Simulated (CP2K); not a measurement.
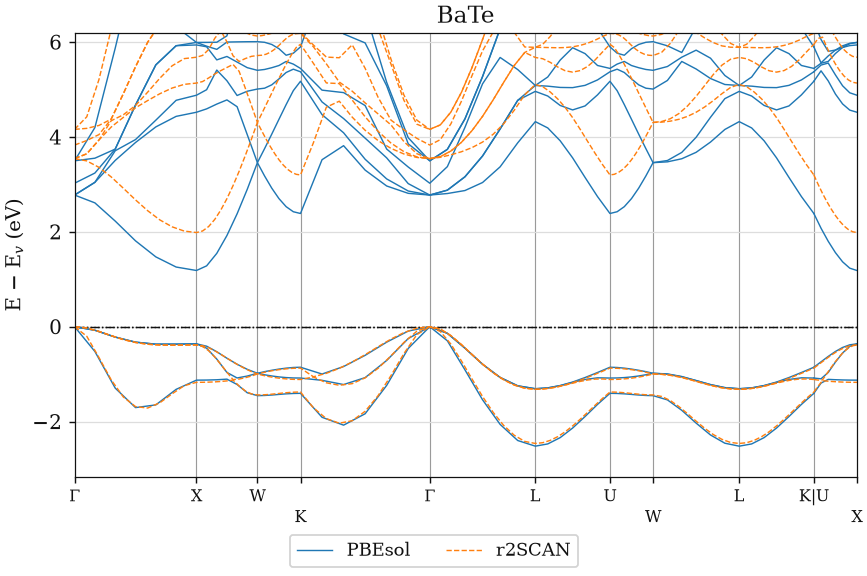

Band structures of rocksalt BaTe, space group Fm-3m (No. 225), 2 atoms in the primitive cell (cubic a = 6.820 Å), by two methods on the same cell. Each is counted from its own valence-band top.

What changes from one method to the other?

PBEsol gives a gap of 1.19 eV along the path and r2SCAN gives a gap of 1.98 eV along the path.

Settings. PBEsol: POTENTIAL_UZH Ba GTH-PBE-q10, Te GTH-PBE-q6; TZVP-MOLOPT-PBE-GTH basis, no spin polarisation, no spin-orbit coupling, 7×7×7 k mesh, Fermi-Dirac smearing of 0.1 eV (CP2K 2026.2). r2SCAN: POTENTIAL_UZH Ba GTH-SCAN-q10, Te GTH-SCAN-q6; TZVP-MOLOPT-SCAN-GTH basis, no spin polarisation, no spin-orbit coupling, 7×7×7 k mesh, Fermi-Dirac smearing of 0.01 eV (CP2K 2026.2).

The cell is at 3 GPa in PBEsol and 5 GPa in r2SCAN. The basis of atomic orbitals isn't converged, which shifts gaps and empty levels. Spin-orbit coupling is left out, which matters for Ba and Te. LDA, GGA and most meta-GGA functionals understate gaps. PBEsol: the potentials were made for another functional.

Wall times with 2 atoms in the input: PBEsol band structure, 70 s; r2SCAN band structure, 77 s. They ran on one thread of Intel Xeon Platinum 8259CL (Skylake/Cascade Lake). Launch command: `OMP_NUM_THREADS=1 cp2k.psmp -i bate_bands.inp -o bate_bands.out`. Each time covers all that its run computed. The hosts were shared with other jobs, which can slow a run.
